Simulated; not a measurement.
Al3Ru2 and related structures: several calculations on one system

Part 1: Relaxation

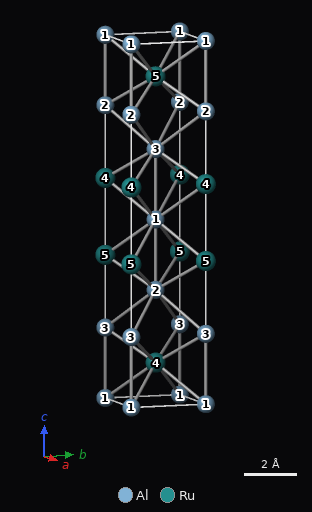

Solid Al3Ru2 (set up in I4/mmm), before the relaxation. Style: ball-and-stick. Shown: the conventional cell (2 times the calculation's cell), slightly off an axis. Lengths and directions refer to the drawn axes.

Theory: DFT PBE, scalar-relativistic, plane waves, PAW.

Input file:
```yaml
crystal:
  lattice:
    - [-1.538900875, 1.538900875, 7.14310203]
    - [1.538900875, -1.538900875, 7.14310203]
    - [1.538900875, 1.538900875, -7.14310203]
  atoms:
    - { symbol: Al, position: [0.0, 0.0, 0.0] }
    - { symbol: Al, position: [0.80618462, 0.80618462, 0.0] }
    - { symbol: Al, position: [0.19381538, 0.19381538, 0.0] }
    - { symbol: Ru, position: [0.60586857, 0.60586857, 0.0] }
    - { symbol: Ru, position: [0.39413143, 0.39413143, 0.0] }
basis:
  ecutwfc: 420
kpoints:
  mp_grid: { grid: [16, 16, 16] }
hamiltonian:
  xc: pbe
scf:
  occupations: { method: gaussian, width: 0.1 }
output:
  forces: true
  stress: true
  eigenvalues: true
relax:
  adjacent_minimum: "off"
  f_tol: 0.005
  max_steps: 80
  cell: { stress_tol: 0.05 }
```

Launched with:
```bash
dft run input.yaml --threads 1 --pin off --max-ram 2560MiB --backend cpu --events-out ev --progress --plain --runs-dir out
```

Q: What does the optimiser find from here?

A: After 3 accepted moves (4 points after the start) the energy has fallen by 3.5 meV per atom. Largest force component: 0.082 eV/Å at the start, 0.0047 eV/Å at the end. The pressure goes from 3.97 to 0.01 GPa. The SCF was repeated once at an unchanged geometry on a basis and grid sized afresh for the cell, which shifted the energy by 0.1 meV per atom at most. No atom moves by more than 0.005 Å relative to the cell. Cell: a = b 3.078 → 3.102 Å (+0.8 %), c 14.286 → 14.360 Å (+0.5 %). Volume +2.1 %. Among the contacts that change: Al1–Ru4 2.650 → 2.669 Å, Al2–Ru5 2.513 → 2.530 Å, Al2–Al3 2.704 → 2.721 Å, Al1–Al2 2.769 → 2.784 Å. The space group stays I4/mmm (No. 139).

Part 2: Relaxation

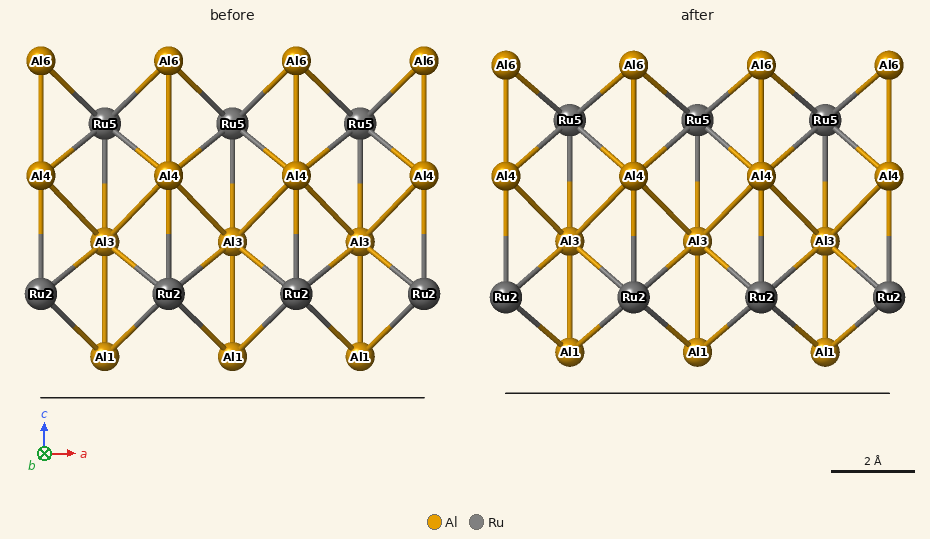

The structure of a slab of composition Al2Ru (cut from the I4/mmm phase) before (left) and after (right) a relaxation, at one scale.

The picture is a ball-and-stick view of the 3 × 2 repeat of the cell, outlined in the plane, without the vacuum, seen along the b axis.

Case: (0 0 1) slab, atoms relaxed. The slab is the (0 0 1) face of Al3Ru2.

Computed with DFT PBE, scalar-relativistic, plane waves, PAW. Settings: plane-wave cutoff 420 eV; k-point mesh 11 × 11 × 1; occupations gaussian; smearing width 0.1 eV; no spin polarisation; dipole correction; atoms relaxed in a fixed cell; force threshold 0.02 eV/Å; at most 60 steps.

> Summarise the run.

The largest moves relative to the layer's centre, 0.11 Å, are those of Al1 and Al6. Al1 goes along the normal (+c). Largest moves by element: Al 0.11 Å, Ru 0.08 Å. The cell stays as it was. Among the contacts that change: Al1–Ru2 2.669 → 2.568 Å, Al1–Al3 2.784 → 2.694 Å, Al3–Ru5 2.874 → 2.940 Å, Al4–Ru5 2.530 → 2.580 Å. Among the angles between lasting bonds that change: Ru2–Al1–Ru2 110.5° → 117.3°, Ru2–Al1–Al3 55.2° → 58.7°, Ru2–Al1–Ru2 71.0° → 74.3°. After 3 geometry steps the energy has fallen by 0.156 eV per cell of the calculation. The largest force component goes from 0.9 to 0.013 eV/Å.

Part 3: A change

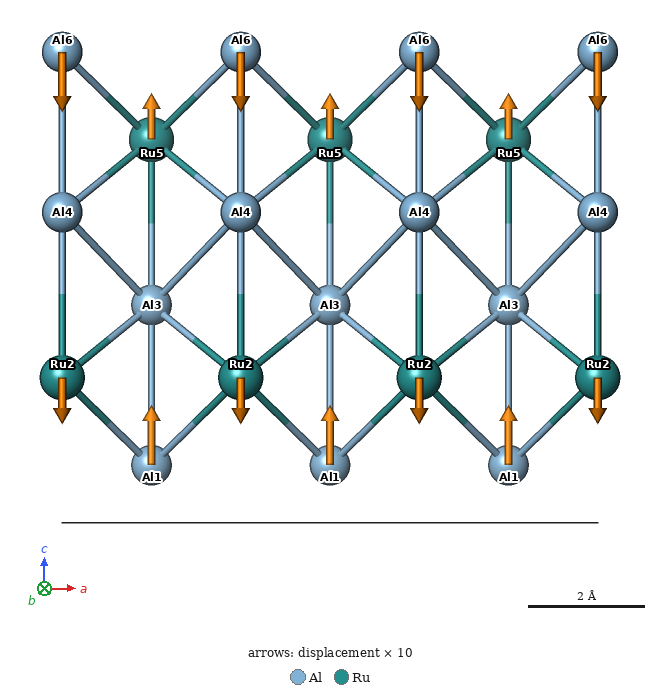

A (0 0 1) slab of Al3Ru2 as cut from the relaxed bulk. The orange arrows show how the atoms are displaced, magnified 10 times. Style: ball-and-stick. Shown: the 3 × 2 repeat of the cell, outlined in the plane, without the vacuum, along the b axis.

Level of theory: DFT PBE, scalar-relativistic, plane waves, PAW. Set-up: plane-wave cutoff 420 eV; occupations gaussian; smearing width 0.1 eV; no spin polarisation. The k-mesh is chosen for each cell (11×11×5, 11×11×1).

Describe the change and its computed effect.

The atoms of the slab are relaxed at the bulk's in-plane cell. The slab isn't stoichiometric; relaxing it gains 0.130 J/m². The top spacing, between the Al and Ru planes, goes from 1.52 to 1.34 Å (−12.3 %), the bottom one (Al to Ru) from 1.52 to 1.34 Å (−12.3 %). The lattice vectors keep their values. The largest moves relative to the layer's centre, 0.11 Å, are those of Al1 and Al6. Al1 goes along the normal (+c). By element the largest moves are Al 0.11 Å, Ru 0.08 Å. Some distances before and after: Al–Ru 2.669 → 2.568 Å, Al–Al 2.784 → 2.694 Å, Al–Ru 2.874 → 2.940 Å, Al–Ru 2.530 → 2.580 Å.

Wall time of the runs, where recorded: PBE single point (2 runs, 5 to 6 atoms), 14 to 27 s each; PBE relaxation (6 atoms), 53 s. They ran on one thread of Arm Neoverse V2 or Intel Xeon at 2.5 GHz (Skylake/Cascade Lake). The times give a sense of scale, and aren't a controlled comparison. The hosts were shared with other jobs. The program was a development build.
